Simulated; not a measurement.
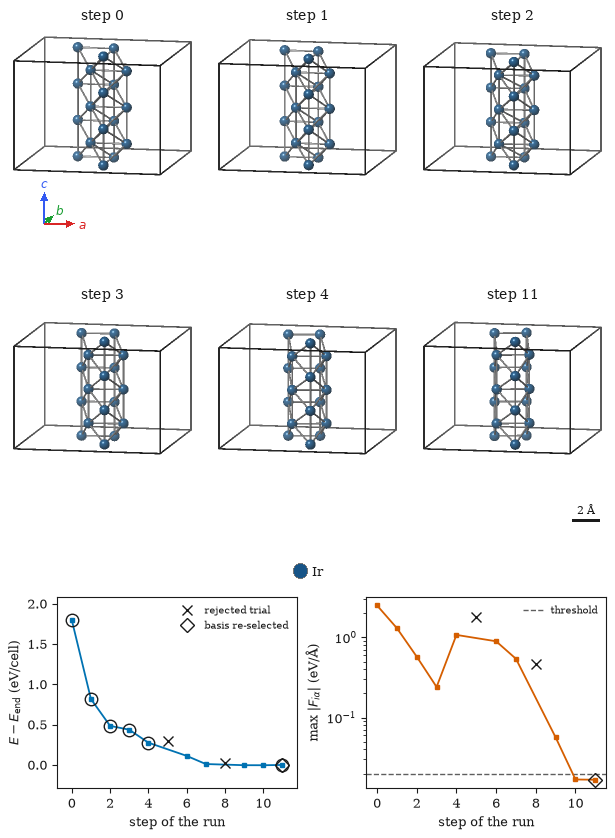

Frames of a relaxation of a wire of composition Ir, marked on the history of the run. A ball-and-stick model of the 3 repeat of the cell, with the vacuum cut short, seen slightly off an axis.

Case: wire along [1 1 0], 5 atoms a period.

Theory: DFT PBE, scalar-relativistic, plane waves, PAW.

Input file:
```yaml
crystal:
  lattice:
    - [13.1, 0.0, 0.0]
    - [0.0, 13.2, 0.0]
    - [0.0, 0.0, 2.7369706247]
  atoms:
    - { symbol: Ir, position: [0.5522322638, 0.6466159461, 0.0] }
    - { symbol: Ir, position: [0.5522322638, 0.3533840539, 0.0] }
    - { symbol: Ir, position: [0.4477677362, 0.5, 0.5] }
    - { symbol: Ir, position: [0.6566967915, 0.5, 0.5] }
    - { symbol: Ir, position: [0.3433032085, 0.6466159461, 0.0] }
basis:
  ecutwfc: 420
kpoints:
  mp_grid: { grid: [1, 1, 20] }
hamiltonian:
  xc: pbe
scf:
  occupations: { method: gaussian, width: 0.05 }
output:
  forces: true
  stress: true
  eigenvalues: true
  populations: true
  write_density: true
  write_potential: true
  elf: true
  volumetric_format: npy
relax:
  adjacent_minimum: "off"
  f_tol: 0.02
  max_steps: 45
  cell: { fix: [a, b, alpha, beta, gamma], stress_tol: 0.03 }
```

Command:
```bash
dft run input.yaml --threads 4 --pin off --max-ram 11264MiB --backend cpu --events-out ev --progress --plain --runs-dir out
```

> What happens along the run?

The atom that moves furthest relative to the centre of the atoms is Ir4 (0.66 Å). Along the periodic axis the drawn cell goes c 8.211 → 7.738 Å (−5.8 %). Among the contacts that change: Ir1–Ir3 2.737 → 3.527 Å, Ir1–Ir5 2.737 → 2.388 Å, Ir3–Ir4 2.737 → 2.438 Å, Ir1–Ir4 2.737 → 2.570 Å. Among the angles between lasting bonds that change: Ir1–Ir5–Ir3 60.0° → 90.6°, Ir4–Ir1–Ir5 120.0° → 90.5°, Ir3–Ir2–Ir4 90.0° → 84.3°. The energy falls by 1.799 eV per cell of the calculation in 8 accepted moves (11 points after the start). The largest force component goes from 2.5 to 0.017 eV/Å. The line search rejected the trial steps at points 5, 8 of the run, counted from 0. The SCF was repeated once at an unchanged geometry on a basis and grid sized afresh for the cell, which shifted the energy by 3.3 meV per cell of the calculation at most. Energy changes below include the shifts from bases selected anew. From step 0 to 1: Ir5 moves most (0.20 Å), energy −0.980 eV per cell of the calculation. From step 1 to 2: Ir3 moves most (0.20 Å), energy −0.334 eV per cell of the calculation. From step 2 to 3: Ir1 moves most (0.09 Å), energy −47.5 meV per cell of the calculation. From step 3 to 4: Ir1 moves most (0.20 Å), energy −0.161 eV per cell of the calculation. From step 4 to 11: Ir4 moves most (0.19 Å), energy −0.277 eV per cell of the calculation.

```
step  E − E(0), meV/atom  largest force component, eV/Å                      note
   0                0.00                         2.5032                          
   1             -196.04                         1.3041                          
   2             -262.74                         0.5744                          
   3             -272.25                         0.2408                          
   4             -304.45                         1.0742                          
   5             -300.28                         1.7952                  rejected
   6             -337.20                         0.8945                          
   7             -357.48                         0.5406                          
   8             -355.92                         0.4664                  rejected
   9             -360.36                         0.0565                          
  10             -360.44                         0.0169                          
  11             -359.77                         0.0167  same geometry, new basis
```

Limits of the set-up: the k-point mesh may be coarse for a cell with partly filled bands.

Time and hardware: the PBE cell relaxation behind this (5 atoms in its input) needed 2.2 min of wall time on 4 threads of Arm Neoverse V1, with a peak memory of 0.93 GiB. The host was shared, and the program was a development build.
